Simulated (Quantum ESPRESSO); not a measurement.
Run report: ZrS2, relaxation of cell and atoms (part 3 of 3)

ZrS2 (P-3m1, 3 atoms in the cell); Kohn-Sham DFT of a periodic cell, rev-vdW-DF2, PseudoDojo 0.4.1 SR PBE standard, no spin polarisation (Quantum ESPRESSO 7.5); cutoff 897.98 eV, 8×8×5 k-mesh, fermi-dirac of 0.05 eV. The structure derives from a Materials Project entry.

### Output, continued
```
          k =-0.0000 0.4369 0.1268 (  4127 PWs)   bands (ev):

   -41.7484 -19.9337 -19.7995 -19.7540  -4.6511  -4.0825   3.0787   3.7536
     4.6620   4.8973   6.1369   6.3787   8.2363  10.2511  10.7109  12.3604
    12.3640  13.9310  14.5071

          k =-0.0000 0.4369 0.2536 (  4122 PWs)   bands (ev):

   -41.7484 -19.9336 -19.7997 -19.7540  -4.6366  -4.0953   2.9867   3.6682
     4.6019   5.1220   6.2335   6.5443   8.1588  10.2932  10.6379  12.1722
    12.4279  13.5499  14.3328

          k = 0.0000-0.5826-0.0000 (  4132 PWs)   bands (ev):

   -41.7455 -19.9717 -19.7905 -19.7626  -4.4912  -4.0890   2.8014   4.6339
     4.6775   4.7382   5.2833   5.9513   8.2288  10.4374  10.7588  12.8929
    13.0181  13.8969  15.2195

          k = 0.0000-0.5826 0.1268 (  4122 PWs)   bands (ev):

   -41.7455 -19.9717 -19.7906 -19.7625  -4.5354  -4.0340   2.7669   4.1541
     4.6640   4.8992   5.7301   6.0722   8.1895  10.4342  10.7565  12.6705
    13.0333  13.6375  14.8243

          k = 0.0000-0.5826 0.2536 (  4128 PWs)   bands (ev):

   -41.7455 -19.9716 -19.7908 -19.7625  -4.5914  -3.9600   2.6896   3.9188
     4.5640   4.8888   6.2511   6.3642   8.0672  10.4277  10.7512  12.3579
    12.8852  13.5828  14.4007

          k = 0.1261 0.2185 0.0000 (  4113 PWs)   bands (ev):

   -41.7574 -19.8275 -19.8075 -19.7318  -5.0957  -4.1256   3.3224   4.1570
     4.5807   5.2538   6.0035   6.9841   9.0048   9.3392  10.0918  11.7071
    12.1370  14.8732  15.1899

          k = 0.1261 0.2185 0.1268 (  4114 PWs)   bands (ev):

   -41.7574 -19.8277 -19.8075 -19.7318  -5.0243  -4.2194   3.3911   4.2312
     4.5447   5.2696   6.0087   6.8112   9.0519   9.2655  10.2398  11.7784
    11.9417  15.0922  15.2329

          k = 0.1261 0.2185 0.2536 (  4110 PWs)   bands (ev):

   -41.7574 -19.8280 -19.8075 -19.7318  -4.8525  -4.4267   3.5287   4.2115
     4.5789   5.4572   5.9356   6.4635   9.1261   9.1937  10.4893  11.5895
    11.9226  15.3242  15.4546

          k = 0.1261 0.3641 0.0000 (  4115 PWs)   bands (ev):

   -41.7504 -19.8920 -19.8065 -19.7622  -4.6675  -4.2047   3.7835   3.9678
     4.2801   4.8200   5.5060   6.3419   8.8493   9.8353  10.5905  11.7281
    12.9723  15.2911  15.7816

          k = 0.1261 0.3641 0.1268 (  4131 PWs)   bands (ev):

   -41.7504 -19.8919 -19.8067 -19.7622  -4.6731  -4.1910   3.4638   3.8187
     4.6500   4.7888   5.6712   6.5565   8.7331   9.9196  10.6626  11.6019
    12.5307  14.9824  15.1494

          k = 0.1261 0.3641 0.2536 (  4122 PWs)   bands (ev):

   -41.7504 -19.8919 -19.8069 -19.7622  -4.5938  -4.2772   3.3359   3.7107
     4.7240   5.1327   5.6970   6.4927   8.7481   9.8132  10.6467  11.8047
    12.1579  14.6917  15.0965

          k = 0.1261 0.5098 0.0000 (  4131 PWs)   bands (ev):

   -41.7455 -19.9502 -19.7915 -19.7842  -4.4364  -4.1461   3.0674   4.1383
     4.7357   4.8945   5.3504   5.6473   8.7608  10.2705  10.6336  12.2204
    13.0021  14.8524  15.1399

          k = 0.1261 0.5098 0.1268 (  4124 PWs)   bands (ev):

   -41.7455 -19.9501 -19.7916 -19.7841  -4.5068  -4.0617   3.0037   3.8343
     4.6627   5.0508   5.5087   6.0231   8.6289  10.3255  10.6201  12.0693
    12.9434  14.3215  15.0993

          k = 0.1261 0.5098 0.2536 (  4130 PWs)   bands (ev):

   -41.7455 -19.9500 -19.7918 -19.7841  -4.5333  -4.0281   2.9430   3.7177
     4.6079   5.0995   5.6843   6.2781   8.5066  10.2781  10.6029  12.0536
    13.0773  13.8759  14.7224

          k = 0.2523 0.4369 0.0000 (  4141 PWs)   bands (ev):

   -41.7455 -19.9199 -19.8169 -19.7900  -4.3352  -4.2496   3.4891   4.0141
     4.3742   4.8088   5.0314   5.9889   9.2382  10.0661  10.5417  11.7138
    13.0031  14.8994  16.1479

          k = 0.2523 0.4369 0.1268 (  4137 PWs)   bands (ev):

   -41.7455 -19.9199 -19.8169 -19.7901  -4.3583  -4.2251   3.4511   3.7954
     4.5349   4.9155   5.1419   5.9561   9.2458   9.8825  10.5661  11.8273
    13.0037  15.0412  15.6666

          k = 0.2523 0.4369 0.2536 (  4131 PWs)   bands (ev):

   -41.7455 -19.9198 -19.8168 -19.7903  -4.3837  -4.1974   3.4088   3.5730
     4.7368   4.9454   5.3563   5.9290   9.2755   9.6033  10.5832  12.0088
    12.9604  15.0404  15.4549

          k = 0.2523 0.5826 0.0000 (  4137 PWs)   bands (ev):

   -41.7434 -19.9213 -19.8478 -19.7850  -4.2827  -4.1708   3.3820   3.8464
     4.2728   5.0221   5.0849   5.7633   9.3168  10.3366  10.3519  11.9926
    12.4441  14.7975  16.1336

          k = 0.2523 0.5826 0.1268 (  4131 PWs)   bands (ev):

   -41.7434 -19.9213 -19.8478 -19.7851  -4.3061  -4.1484   3.3866   3.7789
     4.3011   5.1072   5.1497   5.6958   9.2819  10.1969  10.3413  12.0741
    12.7146  14.9179  15.9792

          k = 0.2523 0.5826 0.2536 (  4138 PWs)   bands (ev):

   -41.7434 -19.9213 -19.8477 -19.7852  -4.3341  -4.1221   3.3729   3.7024
     4.4437   4.9961   5.2950   5.6944   9.2115  10.1046  10.2232  12.2803
    13.1641  14.7568  15.7858

          k =-0.0000 0.1456-0.1268 (  4101 PWs)   bands (ev):

   -41.7623 -19.8424 -19.7443 -19.7127  -5.2966  -4.1857   3.1766   4.2585
     4.5634   6.1471   6.5843   6.8242   8.7626   9.2005   9.8114  11.6252
    12.2739  14.0588  14.2001

          k =-0.0000 0.1456-0.2536 (  4124 PWs)   bands (ev):

   -41.7623 -19.8428 -19.7443 -19.7127  -5.1118  -4.4349   3.7359   4.1727
     4.5737   5.8880   6.2976   6.5507   8.7399   9.1850  10.0950  11.6833
    12.3770  14.3796  14.9082

          k =-0.0000 0.2913-0.1268 (  4118 PWs)   bands (ev):

   -41.7553 -19.8414 -19.8197 -19.7334  -4.8785  -4.2737   3.6382   4.0602
     4.7530   4.8554   6.0679   6.3913   8.5584   9.8576  10.0716  12.1080
    12.4216  14.7390  15.8385

          k =-0.0000 0.2913-0.2536 (  4111 PWs)   bands (ev):

   -41.7553 -19.8413 -19.8200 -19.7334  -4.7147  -4.4563   3.5159   4.1351
     4.7084   5.0832   6.1321   6.3008   8.5111   9.8945  10.2784  11.7841
    12.2785  14.6832  15.6505

          k =-0.0000 0.4369-0.1268 (  4127 PWs)   bands (ev):

   -41.7484 -19.9337 -19.7995 -19.7540  -4.4781  -4.2910   3.2489   4.1981
     4.7512   4.8030   5.5281   5.9684   8.3240  10.2858  10.4961  12.6467
    13.2100  13.9340  15.5202

          k =-0.0000 0.4369-0.2536 (  4122 PWs)   bands (ev):

   -41.7484 -19.9336 -19.7997 -19.7540  -4.5457  -4.2083   3.0908   3.8395
     4.6482   5.1361   6.0107   6.1364   8.2426  10.3142  10.5070  12.3328
    12.9208  13.6041  14.9420

          k =-0.1261 0.3641-0.1268 (  4131 PWs)   bands (ev):

   -41.7504 -19.8920 -19.8067 -19.7622  -4.5758  -4.3081   3.6600   3.9872
     4.4482   5.0209   5.4445   6.1272   8.9503   9.6564  10.5838  11.9470
    12.8349  14.9577  16.2051

          k =-0.1261 0.3641-0.2536 (  4122 PWs)   bands (ev):

   -41.7504 -19.8919 -19.8069 -19.7622  -4.4596  -4.4234   3.4258   3.7780
     4.7544   5.2127   5.5448   6.2107   8.8792   9.6604  10.6110  11.9455
    12.3574  14.8256  15.7043

          k =-0.1261 0.5098-0.1268 (  4124 PWs)   bands (ev):

   -41.7455 -19.9501 -19.7916 -19.7842  -4.4249  -4.1595   3.0588   4.0764
     4.7833   4.9208   5.3725   5.6880   8.7483  10.1926  10.6244  12.2411
    13.2660  14.2200  15.4874

          k =-0.1261 0.5098-0.2536 (  4130 PWs)   bands (ev):

   -41.7455 -19.9501 -19.7918 -19.7842  -4.4953  -4.0761   2.9748   3.8326
     4.6765   5.0101   5.6187   6.0907   8.5907  10.1967  10.6106  12.1077
    13.4670  13.7206  15.0084

     the Fermi energy is     7.6623 ev

!    total energy              =    -145.85198980 Ry
     estimated scf accuracy    <          2.2E-13 Ry
     smearing contrib. (-TS)   =      -0.00000106 Ry
     internal energy E=F+TS    =    -145.85198875 Ry

     The total energy is F=E-TS. E is the sum of the following terms:
     one-electron contribution =     -46.58587111 Ry
     hartree contribution      =      31.70852926 Ry
     xc contribution           =     -32.84753903 Ry
     ewald contribution        =     -98.12710786 Ry

     convergence has been achieved in  13 iterations

     Forces acting on atoms (cartesian axes, Ry/au):

     atom    1 type  1   force =     0.00000000   -0.00000000    0.00000000
     atom    2 type  2   force =     0.00000000   -0.00000000   -0.00010700
     atom    3 type  2   force =    -0.00000000    0.00000000    0.00010700

     Total force =     0.000151     Total SCF correction =     0.000001

     Computing stress (Cartesian axis) and pressure

          total   stress  (Ry/bohr**3)                   (kbar)     P=       -0.30
  -0.00000221   0.00000000   0.00000000           -0.32        0.00        0.00
   0.00000000  -0.00000221   0.00000000            0.00       -0.32        0.00
   0.00000000   0.00000000  -0.00000172            0.00        0.00       -0.25

=------------------------------------------------------------------------------=
   JOB DONE.
=------------------------------------------------------------------------------=
```

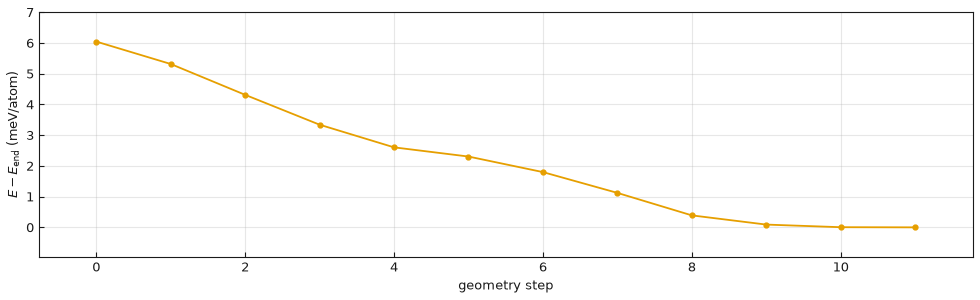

Progress of the relaxation, step by step (steps are counted from 0).

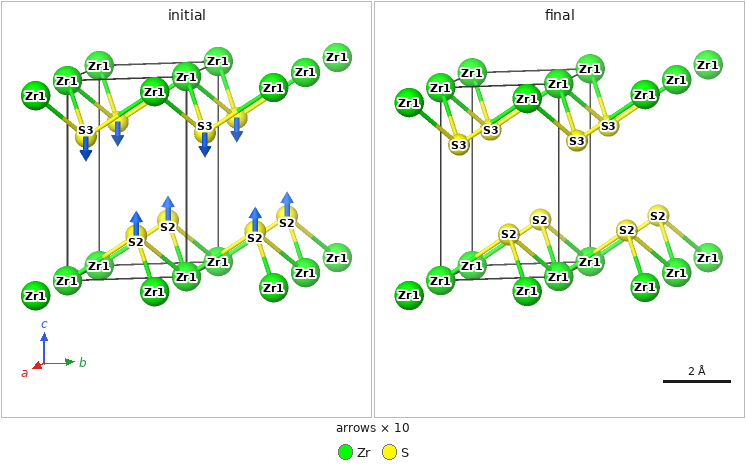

Before (left) and after (right) the relaxation, at one scale (ball-and-stick view of the cell of the calculation, repeated 2 × 2 × 1, seen slightly off an axis). The blue arrows give the displacements (without the part carried along by the change of the cell), magnified 10 times. After 11 geometry steps the energy has fallen by 6.0 meV per atom. The largest force component goes from 0.14 to 0.0027 eV/Å. The largest moves relative to the cell, 0.075 Å, are those of S2 and S3. Zr stays in place. Cell: a = b 3.691 → 3.658 Å (−0.9 %), c 6.041 → 5.823 Å (−3.6 %). Volume −5.3 %. The space group stays P-3m1 (No. 164). (Atoms are counted from 1 in the order of the input.)

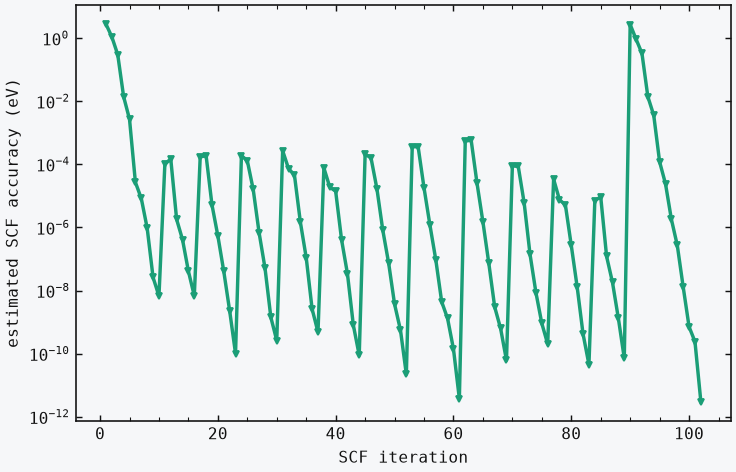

Convergence of the self-consistent field: estimated SCF accuracy against the iteration. The field takes 102 iterations in all.

The run was set up as follows.

### Input
```
&CONTROL
  calculation = 'vc-relax'
  prefix = 'pwscf'
  outdir = './tmp'
  pseudo_dir = './pseudo'
  tprnfor = .true.
  tstress = .true.
  disk_io = 'low'
  nstep = 40
  forc_conv_thr = 0.0004
  etot_conv_thr = 1d-05
/
&SYSTEM
  ibrav = 0
  nat = 3
  ntyp = 2
  ecutwfc = 66
  nbnd = 19
  input_dft = 'vdw-df2-b86r'
  occupations = 'smearing'
  smearing = 'fd'
  degauss = 0.00367493
/
&ELECTRONS
  conv_thr = 6d-10
  electron_maxstep = 120
  mixing_beta = 0.5
/
&IONS
  ion_dynamics = 'bfgs'
/
&CELL
  cell_dynamics = 'bfgs'
  press = 0
  press_conv_thr = 0.3
/
ATOMIC_SPECIES
Zr    91.2240 Zr.upf
S     32.0600 S.upf
CELL_PARAMETERS angstrom
   3.6913825498    0.0000000000    0.0000000000
  -1.8456912749    3.1968310632    0.0000000000
   0.0000000000    0.0000000000    6.0410770100
ATOMIC_POSITIONS angstrom
Zr     0.0000000000    0.0000000000    0.0000000000
S     -0.0000000002    2.1312207089    1.4372324502
S      1.8456912751    1.0656103543    4.6038445598
K_POINTS automatic
8 8 5 0 0 0
```

Launch command:
```bash
OMP_NUM_THREADS=1 pw.x -in pw.in > pw.out
```

### Results in brief

- outcome: converged
- space group (tolerance 0.01 Å): P-3m1 (164)
- electrons treated: 24
- free energy: −1984.4174 eV
- Fermi energy: 7.662 eV
- gap on the k-point mesh: 0.77 eV
- pressure: −0.03 GPa
- final volume: 67.49 Å³
- largest force (length of the vector) at the end: 0.003 eV/Å
- final cell: a = 3.658 Å, b = 3.658 Å, c = 5.823 Å, α = 90.00°, β = 90.00°, γ = 120.00°
- hardware: 1 thread of Arm Neoverse V1, 24 GiB of memory available, shared host
- wall time: 11 min
- peak memory: 0.17 GiB

### Notes

Further notes kept with the run: potentials made for another functional. Points of doubt noted for this run: potentials made for another functional.
